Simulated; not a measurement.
## Run report: PtSeS, single-point calculation

System: PtSeS (P3m1, 3 atoms in the cell).
Method: DFT, PBE, plane waves, PAW, no spin polarisation.

The structure derives from a Materials Project entry. The geometry comes from this level: r2scan-rvv10 (a point of a series of strains). It belongs to a series of runs on one base structure; here: hydrostatic strain +3.8%. Figures and captions count atoms from 1; the log counts them from 0 in places.

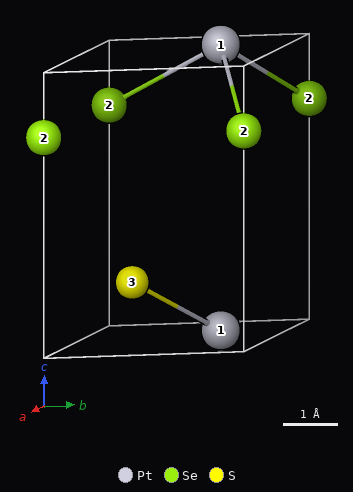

*The structure (ball-and-stick view of the cell of the calculation, seen slightly off an axis; atoms are numbered from 1 in the order of the input).*

Near neighbours in the crystal (not all of them lie inside the picture): Pt has 3 S at 2.47 Å and 3 Se at 2.52 Å; Se has 3 Pt at 2.52 Å; S has 3 Pt at 2.47 Å.

Summary:

```json
{"quantity": "outcome", "value": "converged"}
{"quantity": "space group (tolerance 0.01 Å)", "value": "P3m1 (156)"}
{"quantity": "electrons treated", "value": "40"}
{"quantity": "free energy", "value": "−18895.2022 eV"}
{"quantity": "Fermi energy", "value": "9.901 eV"}
{"quantity": "band gap", "value": "0.30 eV"}
{"quantity": "pressure", "value": "−2.84 GPa"}
{"quantity": "largest force (length of the vector)", "value": "0.075 eV/Å"}
{"quantity": "hardware", "value": "4 threads of Intel Xeon @ 2.70GHz, 189 GiB of memory available, shared host"}
{"quantity": "wall time", "value": "7.2 s (CPU time 26 s)"}
{"quantity": "peak memory", "value": "0.53 GiB"}
```

Notes:

Spin–orbit coupling is left out, which matters for Pt.

Input:
```yaml
crystal:
  lattice:
    - [3.7814038068, 0.0, 0.0]
    - [-1.8907019034, 3.2747917586, 0.0]
    - [0.0, 0.0, 5.3701918292]
  atoms:
    - { symbol: Pt, position: [0.3333333333, 0.6666666667, 0.0069508016] }
    - { symbol: Se, position: [0.0, 0.0, 0.7727960308] }
    - { symbol: S, position: [0.6666666667, 0.3333333333, 0.2202531676] }
kpoints:
  mp_grid: { grid: [12, 12, 6] }
  band_path:
    path:
      - [0.0, 0.0, 0.0]
      - [0.5, 0.0, 0.0]
      - [0.3333333333, 0.3333333333, 0.0]
      - [0.0, 0.0, 0.5]
      - [0.5, 0.0, 0.5]
      - [0.3333333333, 0.3333333333, 0.5]
      - [0.0, 0.25, 0.3333333333]
      - [0.0, 0.143229, 0.080729]
      - [0.0, 0.283854, 0.289062]
    npoints: 1
hamiltonian:
  xc: pbe
scf:
  occupations: { method: fermi_dirac, width: 0.02 }
  n_extra_bands: 4
output:
  forces: true
  stress: true
  eigenvalues: true
  write_density: true
  write_potential: true
  elf: true
  volumetric_format: npy
```

Run as:
```bash
dft run input.yaml --threads 4 --pin off --max-ram 4608MiB --backend cpu --events-out ev --progress --plain --runs-dir out
```

The program's output:
```
scf.n_extra_bands = 4 over 20 filled bands (N_el = 40.0): the run solves 24 bands
Engine: dft, x86_64-unknown-linux-gnu
Pseudopotentials: kind: paw
Pseudopotential: Pt, paw, valence charge 18, recommended cutoff 420 eV (normal), Pt.paw
Pseudopotential: Se, paw, valence charge 16, recommended cutoff 420 eV (normal), Se.paw
Pseudopotential: S, paw, valence charge 6, recommended cutoff 420 eV (normal), S.paw
Functional definition: PBE
  parameter kappa = 0.804
  parameter beta = 0.06672455060314922
  exchange = pbe_x(kappa = kappa, mu = beta*pi^2/3)
  correlation = pbe_c(beta = beta)
Crystal: 3 atoms, lattice volume = 66.501 Å³
Basis set: ecut = 420 eV, 1277 PW (Γ), exchange–correlation on 54×54×72 points (8 copies of the dense FFT grid, shifted against one another)
Bands: 24, of which v1, the nominal top of the filled ones, is band 20 counted from 1 (19 counted from 0)
Symmetry: 6 space group operations
Space group: P3m1 (ITA 156), of the structure as read, at distance tolerance 4.1e-5 Å
k-points: 100 of 864 (time reversal used)
Non-local potential: Pt, projectors of the file, l = 0: 3, l = 1: 2, l = 2: 2, l = 3: 1
Non-local potential: Se, projectors of the file, l = 0: 2, l = 1: 2, l = 2: 3, l = 3: 1
Non-local potential: S, projectors of the file, l = 0: 2, l = 1: 2, l = 2: 2
PAW form: soft (Blöchl's): semilocal exchange-correlation on the pseudo side does not see the compensation charge
PAW one-centre angular grid: Pt, 590 points (default); XC on 64 Gauss nodes
PAW one-centre angular grid: Se, 590 points (default); XC on 64 Gauss nodes
PAW one-centre angular grid: S, 110 points (default); XC on 64 Gauss nodes
Initial density: superposition of atomic densities (neutral atoms: chi_scale 0, normalization atom), corrected by the library's trained network
Initial wavefunctions: pseudopotential atomic-orbital guess
Functional: x = pbe(κ = 0.804, μ = 0.2195149727645171), c = pbe(β = 0.06672455060314922)
SCF iter   1: F=—  HF=-18895.202656 eV  |F-HF|=—  |Δ(HF+E_count)|=         —  Δρ=2.91e-3  dr2=9.18e-3  ethr=1.77e-3  ⟨swp⟩=6.0  Hψ=10611  notcnv=0
preconditioner: auto → Resta (q_TF=auto, 2.507 Å⁻¹)  ε∞=6.7  [insulator: Δε(μ)=0.491 eV  Ē_g=8.965 eV  σ=0.020 eV  W_gap=1.00  n_scr=22 (ndim 8)  ℏωp=21.4 eV  f_vac=0.087  D(μ)=0.00/eV (n_scr^D=0)  ε∞_Penn≈6.7]
SCF iter   2: F=—  HF=-18895.202277 eV  |F-HF|=—  |Δ(HF+E_count)|=   3.80e-4  Δρ=1.40e-3  dr2=2.02e-3  ethr=2.29e-5  ⟨swp⟩=2.0  Hψ=4601  notcnv=0
SCF iter   3: F=—  HF=-18895.202224 eV  |F-HF|=—  |Δ(HF+E_count)|=   5.30e-5  Δρ=6.00e-4  dr2=3.42e-4  ethr=5.06e-6  ⟨swp⟩=2.0  Hψ=3536  notcnv=0
SCF iter   4: F=—  HF=-18895.202223 eV  |F-HF|=—  |Δ(HF+E_count)|=   7.67e-7  Δρ=1.88e-4  dr2=3.83e-5  ethr=8.54e-7  ⟨swp⟩=2.0  Hψ=3619  notcnv=0
SCF iter   5: F=—  HF=-18895.202218 eV  |F-HF|=—  |Δ(HF+E_count)|=   5.31e-6  Δρ=9.54e-5  dr2=7.90e-6  ethr=9.59e-8  ⟨swp⟩=2.0  Hψ=3051  notcnv=0
SCF iter   6: F=—  HF=-18895.202222 eV  |F-HF|=—  |Δ(HF+E_count)|=   4.21e-6  Δρ=3.11e-5  dr2=1.17e-6  ethr=1.98e-8  ⟨swp⟩=2.0  Hψ=3742  notcnv=0
SCF iter   7: F=—  HF=-18895.202222 eV  |F-HF|=—  |Δ(HF+E_count)|=   2.90e-7  Δρ=1.33e-5  dr2=1.16e-7  ethr=2.93e-9  ⟨swp⟩=2.0  Hψ=4000  notcnv=0
SCF iter   8: F=-18895.202222 eV  HF=-18895.202222 eV  |F-HF|=2.04e-8  |Δ(HF+E_count)|=   2.34e-7  Δρ=3.18e-6  dr2=8.67e-9  ethr=2.50e-10  ⟨swp⟩=9.5  Hψ=17070  notcnv=0
SCF 1 converged in 8 iterations: F = -18895.202222 eV  dr2 = 8.67e-9
  greatest PAW one-centre occupation: 1.000 electrons in one spin orbital (limit 2), on the Pt atom at site 0 (counted from 0), in its partial waves of l = 0
```

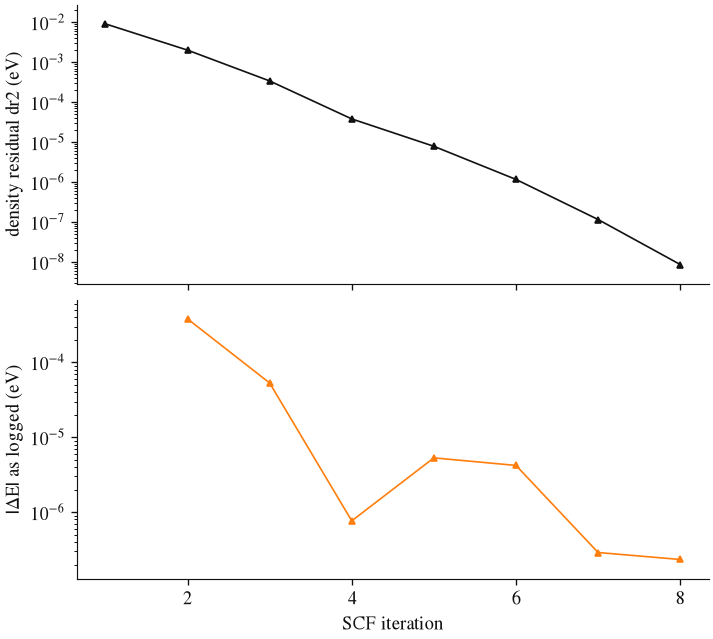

*Convergence of the self-consistent field: density residual dr2 and size of the energy change against the SCF iteration.*

The residual falls at every step.

```
NSCF: frozen V_eff on 9 k-points
SCF converged after 8 iterations
Free energy (F): -18895.202222 eV
Harris-Foulkes:  -18895.202222 eV  (|F-HF|=2.04e-8)
Internal energy: -18895.202222 eV  (E = F + TS)
E sigma→0 (E₀):  -18895.202222 eV
Entropy (-TS):   -0.000000 eV (-0.000 meV/atom)
Fermi energy:    9.901239 eV
--- Per-component energies (eV) ---
  E_band       = -730.211298
  E_kinetic    = 858.472546
  E_local      = -5735.817897  (includes V_loc(G=0)·N_el)
  E_nonlocal   = -367.577788
  E_hartree    = 2538.281355
  E_xc         = -461.589242
  E_vxc        = -486.445329  (∫ρ·V_xc dr)
  E_paw        = -11965.780377  (= ΣΔE_a)
  E_vpaw       = -75.404936  (= ΣTr[D̂ρ^β])
  E_aug_tail   = -0.000401  (compensation charges beyond the density's cutoff)
  E_ewald      = -3761.190418
  E_smearing   = -0.000000  (= −TS)
  E_closure    = 0.000000  (closes the sum)
  Σ components = -18895.202222   (vs F -18895.202222, Δ=0.00e0)
--- Forces (eV/Å), atoms counted from 1 ---
  atom   1  Pt     0.00000000     0.00000000     0.07491625
  atom   2  Se    -0.00000000    -0.00000000    -0.07431944
  atom   3  S      0.00000000     0.00000000    -0.00056122
  max |Σ_I F_I| component: 3.56e-5 eV/Å
--- Stress (GPa, compression-positive) ---
       -4.471987       0.000000       0.000000
        0.000000      -4.471987       0.000000
        0.000000       0.000000       0.413991
  P = ⅓ Tr σ = -2.8433 GPa (-28.433 kbar)
--- Band table (eV; the first three rows and the last of 100) ---
  k-point 0: bands = ["-89.4502", "-43.7024", "-43.7024", "-43.5189", "-38.4908", "-38.4908", "-38.4513", "-38.4513", "-38.4368", "-5.0310", "-2.5829", "3.6634", "3.6634", "3.7110", "6.2324", "6.2324", "7.8571", "8.6671", "8.6671", "9.6276", "11.6468", "11.6468", "13.8497", "14.2920"]
  k-point 1: bands = ["-89.4502", "-43.7024", "-43.7024", "-43.5189", "-38.4908", "-38.4908", "-38.4513", "-38.4513", "-38.4368", "-4.9834", "-2.6933", "3.6682", "3.6682", "3.9258", "6.2287", "6.2287", "7.8321", "8.6269", "8.6269", "9.2576", "11.7291", "11.7291", "14.1592", "14.5241"]
  k-point 2: bands = ["-89.4502", "-43.7024", "-43.7024", "-43.5189", "-38.4908", "-38.4908", "-38.4513", "-38.4513", "-38.4368", "-4.8764", "-2.9186", "3.6778", "3.6778", "4.4126", "6.2215", "6.2215", "7.7088", "8.5498", "8.5498", "8.6239", "11.8964", "11.8964", "14.6228", "15.1577"]
  k-point 99: bands = ["-89.4500", "-43.7089", "-43.7081", "-43.5180", "-38.4909", "-38.4906", "-38.4516", "-38.4509", "-38.4366", "-3.4468", "-3.0627", "3.8043", "3.9860", "4.1425", "5.6111", "5.7948", "6.4113", "6.7488", "7.7371", "7.9060", "11.2289", "11.6159", "15.7983", "17.3065"]
```

File bands.tsv:
```
# k_distance	band_0	band_1	band_2	band_3	band_4	band_5	band_6	band_7	band_8	band_9	band_10	band_11	band_12	band_13	band_14	band_15	band_16	band_17	band_18	band_19	band_20	band_21	band_22	band_23
# fermi_ev = 9.901239
# lock_threshold_ev = 1e-6
# [0, 0, 0] at k_distance = 0.000000
# [0.5, 0, 0] at k_distance = 0.959326
# [0.3333333333, 0.3333333333, 0] at k_distance = 1.513193
# [0, 0, 0.5] at k_distance = 2.765913
# [0.5, 0, 0.5] at k_distance = 3.725239
# [0.3333333333, 0.3333333333, 0.5] at k_distance = 4.279106
# [0, 0.25, 0.3333333333] at k_distance = 5.037308
# [0, 0.143229, 0.080729] at k_distance = 5.396913
# [0, 0.283854, 0.289062] at k_distance = 5.760524
# levels_relative_to = fermi_ev
# free_energy_ev = -18895.202222
# largest_residual_norms_ev = 1.749e-3 1.083e-3 1.101e-3 2.228e-4 4.125e-4 4.623e-4 5.162e-4 5.061e-4 5.704e-4 7.328e-4 1.035e-3 1.485e-3 1.615e-3 1.526e-3 1.372e-3 1.601e-3 1.508e-3 1.421e-3 1.221e-3 1.663e-3 1.446e-3 1.882e-3 1.173e-3 1.706e-3
0.000000	-99.351410	-53.603671	-53.603671	-53.420123	-48.392003	-48.392003	-48.352536	-48.352536	-48.338024	-14.932202	-12.484182	-6.237838	-6.237838	-6.190238	-3.668814	-3.668814	-2.044119	-1.234178	-1.234178	-0.273684	1.745518	1.745518	3.948476	4.390806
0.959326	-99.351275	-53.612196	-53.605977	-53.419340	-48.392231	-48.391763	-48.352801	-48.352275	-48.337889	-13.464087	-13.073332	-6.836721	-5.523479	-4.744828	-4.153884	-3.343003	-3.185035	-3.166870	-2.828657	-2.549605	1.023285	2.023621	4.484272	5.951333
1.513193	-99.351256	-53.610108	-53.609386	-53.419241	-48.392170	-48.391819	-48.352887	-48.352187	-48.337872	-13.359884	-12.977215	-6.344172	-5.708410	-5.592199	-4.361659	-4.258847	-3.475276	-2.552202	-1.855961	-1.664615	0.308404	0.574882	4.837529	7.297825
2.765913	-99.351417	-53.603684	-53.603684	-53.420163	-48.392004	-48.392004	-48.352541	-48.352541	-48.338030	-14.716121	-12.937237	-6.218608	-6.218608	-5.194595	-3.683176	-3.683176	-2.352937	-1.517770	-1.388489	-1.388489	2.080699	2.080699	4.949478	5.643283
3.725239	-99.351271	-53.612176	-53.605964	-53.419335	-48.392229	-48.391761	-48.352797	-48.352273	-48.337889	-13.471668	-13.018813	-7.022868	-5.603048	-4.935472	-4.512587	-3.283088	-3.190948	-2.975084	-2.826141	-1.468999	1.354214	1.454486	4.389682	5.244688
4.279106	-99.351258	-53.610110	-53.609388	-53.419253	-48.392171	-48.391819	-48.352887	-48.352186	-48.337873	-13.348056	-12.963928	-6.096966	-5.915208	-5.758726	-4.290091	-4.106433	-3.489899	-3.152399	-2.164106	-1.995288	1.327695	1.714691	5.897022	7.405272
5.037308	-99.351344	-53.607936	-53.604821	-53.419751	-48.392119	-48.391883	-48.352671	-48.352407	-48.337959	-14.213759	-12.906295	-6.260380	-5.873169	-5.324160	-4.498067	-3.956121	-3.015790	-1.504083	-1.420001	-0.626051	0.228122	1.313589	4.439735	6.202369
5.396913	-99.351386	-53.605303	-53.604110	-53.419985	-48.392049	-48.391959	-48.352589	-48.352488	-48.338000	-14.713935	-12.593771	-6.186329	-6.098319	-5.832814	-4.033161	-3.819293	-2.645094	-1.443725	-1.269226	-0.211500	1.018143	1.540772	4.832283	5.267750
5.760524	-99.351331	-53.608841	-53.605068	-53.419667	-48.392143	-48.391859	-48.352699	-48.352379	-48.337944	-14.104815	-12.888762	-6.276549	-5.802726	-5.434699	-4.524211	-3.947916	-3.069471	-1.691859	-1.656193	-0.516102	0.086952	1.350530	4.335285	6.140486
```

File rho_z.tsv:
```
# z_ang	rho[e/angstrom^3]
# format = dft-planar-average/11
# lattice	3.781403807	0.000000000	0.000000000
# lattice	-1.890701903	3.274791759	0.000000000
# lattice	0.000000000	0.000000000	5.370191829
# sites	3
# site	78	0.000000000	2.183194506	0.037327138
# site	34	0.000000000	0.000000000	4.150062930
# site	16	1.890701903	1.091597253	1.182801761
0.000000	1.363965e0
0.149172	1.334665e0
0.298344	1.192195e0
0.447516	9.906872e-1
0.596688	7.830531e-1
0.745860	6.096643e-1
0.895032	4.893736e-1
1.044204	4.126060e-1
1.193376	3.621515e-1
1.342548	3.309391e-1
1.491720	3.061426e-1
1.640892	2.721768e-1
1.790064	2.236475e-1
1.939236	1.689255e-1
2.088408	1.199372e-1
2.237580	8.380630e-2
2.386752	6.079931e-2
2.535924	4.914064e-2
2.685096	4.693759e-2
2.834268	5.409154e-2
2.983440	7.107858e-2
3.132612	1.001575e-1
3.281784	1.423453e-1
3.430956	2.051864e-1
3.580128	3.214574e-1
3.729300	5.575376e-1
3.878472	9.714858e-1
4.027644	1.442186e0
4.176816	1.621898e0
4.325988	1.362057e0
4.475160	9.542059e-1
4.624332	7.179545e-1
4.773504	7.166618e-1
4.922676	8.699306e-1
5.071848	1.079610e0
5.221020	1.265233e0
```

File v_z.tsv:
```
# z_ang	v_es[eV]	v_tot[eV]
# format = dft-planar-average/11
# xc	pbe
# density_cutoff_ev	1680
# datasets	Pt=:simpson_from_first_knot:soft	Se=:simpson_from_first_knot:soft	S=:simpson_from_first_knot:soft
# lattice	3.781403807	0.000000000	0.000000000
# lattice	-1.890701903	3.274791759	0.000000000
# lattice	0.000000000	0.000000000	5.370191829
# sites	3
# site	78	0.000000000	2.183194506	0.037327138
# site	34	0.000000000	0.000000000	4.150062930
# site	16	1.890701903	1.091597253	1.182801761
0.000000	-3.053823e0	-1.668928e1
0.149172	-2.890038e0	-1.652141e1
0.298344	-2.173778e0	-1.565158e1
0.447516	-1.213509e0	-1.439462e1
0.596688	-1.667407e-1	-1.292222e1
0.745860	1.101052e0	-1.122683e1
0.895032	2.472080e0	-9.528088e0
1.044204	3.542935e0	-8.132181e0
1.193376	4.315357e0	-6.926266e0
1.342548	5.095763e0	-5.545479e0
1.491720	6.107882e0	-3.777388e0
1.640892	7.606511e0	-1.485370e0
1.790064	9.565488e0	1.215614e0
1.939236	1.148355e1	3.877960e0
2.088408	1.282874e1	5.974850e0
2.237580	1.358810e1	7.395176e0
2.386752	1.398964e1	8.302259e0
2.535924	1.414376e1	8.725437e0
2.685096	1.409605e1	8.706963e0
2.834268	1.385682e1	8.296934e0
2.983440	1.339662e1	7.421601e0
3.132612	1.260712e1	6.035038e0
3.281784	1.126406e1	3.983616e0
3.430956	9.637413e0	1.611852e0
3.580128	8.335686e0	-4.412561e-1
3.729300	7.503030e0	-2.045364e0
3.878472	6.950168e0	-3.340529e0
4.027644	6.505558e0	-4.410348e0
4.176816	6.052105e0	-5.319055e0
4.325988	5.467703e0	-6.208238e0
4.475160	4.524338e0	-7.378879e0
4.624332	2.931823e0	-9.212812e0
4.773504	9.930586e-1	-1.148136e1
4.922676	-6.237715e-1	-1.350011e1
5.071848	-1.734668e0	-1.497052e1
5.221020	-2.590379e0	-1.608996e1
```

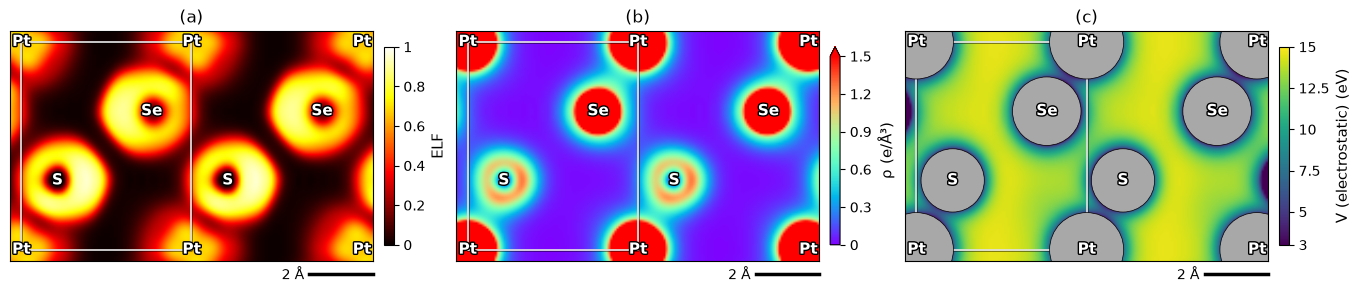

*(a) ELF; (b) valence pseudo-density; (c) electrostatic potential (local pseudopotential plus Hartree) felt by an electron on the (110) plane of the conventional cell. Grey discs, where drawn, cover atomic cores.*

Pt–S (2.47 Å): ρ at the midpoint is about 0.58 e/Å³; the ELF is about 0.45 at the midpoint. Pt–Se (2.52 Å): ρ is about 0.57 e/Å³ halfway; the ELF is about 0.50 at the midpoint. Away from the nuclei the density in this plane falls to 0.01 e/Å³ at its lowest. The strong features right at Pt lie inside the PAW spheres (semicore, d or f shells) and say nothing about bonding. Outside the cores the potential energy rises away from the atoms and is highest about 2.4 Å from the nearest atoms; outside the discs it spans about 11 eV, and its zero is arbitrary. Core electrons are frozen (PAW), so the fields are smoothed inside the atomic spheres.
